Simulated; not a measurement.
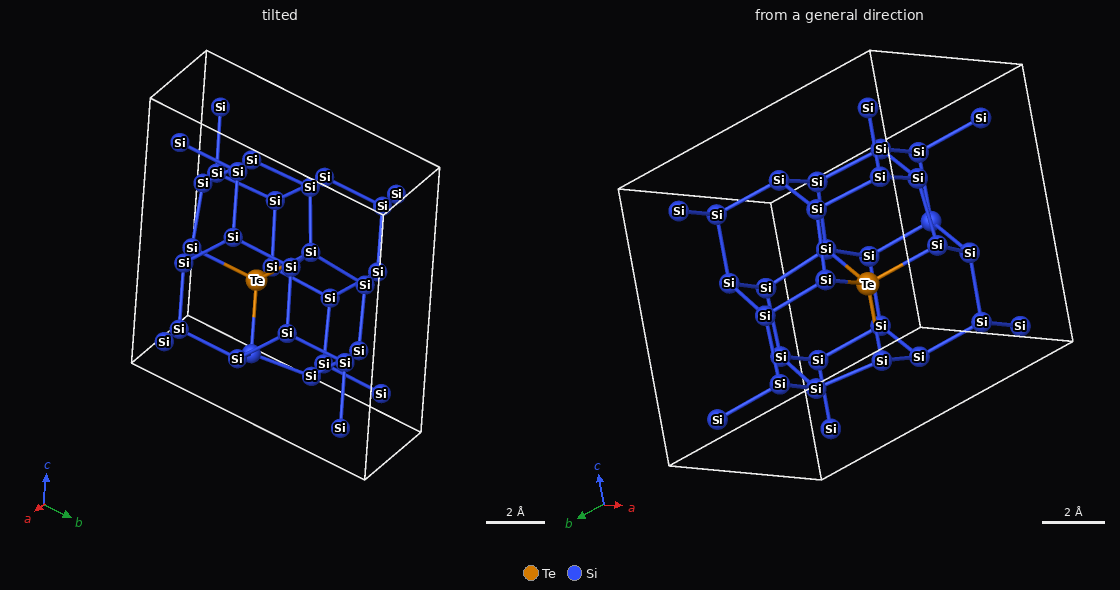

This ball-and-stick model is shown slightly off an axis and from a general direction. The edges of the supercell are marked. The host is Si, in a cell of 32 sites, and the cell carries a charge of +2.

Question: What kind of defect was put in?

Answer: Tellurium on a silicon site (a substitutional impurity). It is bonded to four Si in a tetrahedral arrangement at about 2.6 Å.

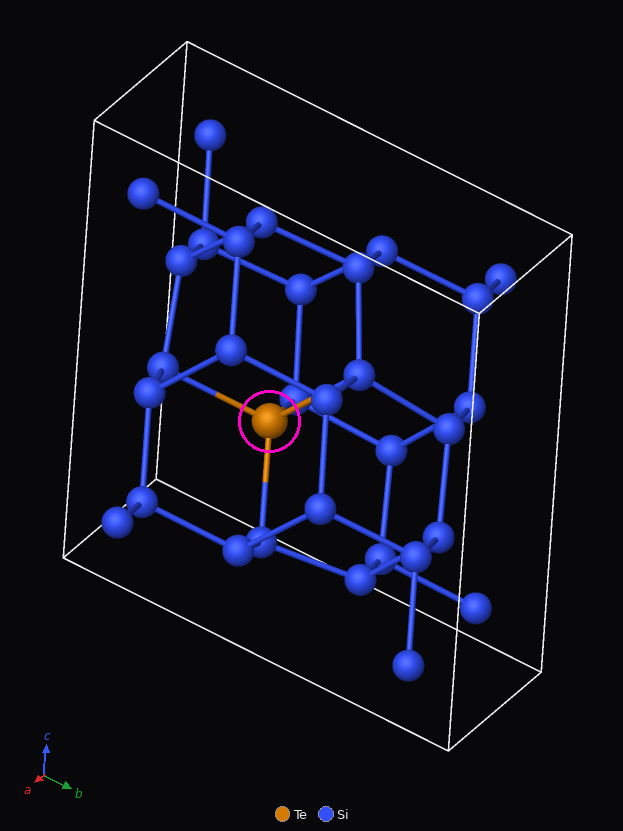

The same cell with a ring at the defect's site.

The atoms were relaxed in the host's cell with DFT LDA, scalar-relativistic, plane waves, PAW.

Cost: the LDA relaxation behind this (32 atoms in its input) took 3.5 min of wall time on 4 threads of Intel Xeon at 2.1 GHz (Emerald Rapids), with a peak memory of 1.9 GiB. The machine was shared, and the program was a development build.
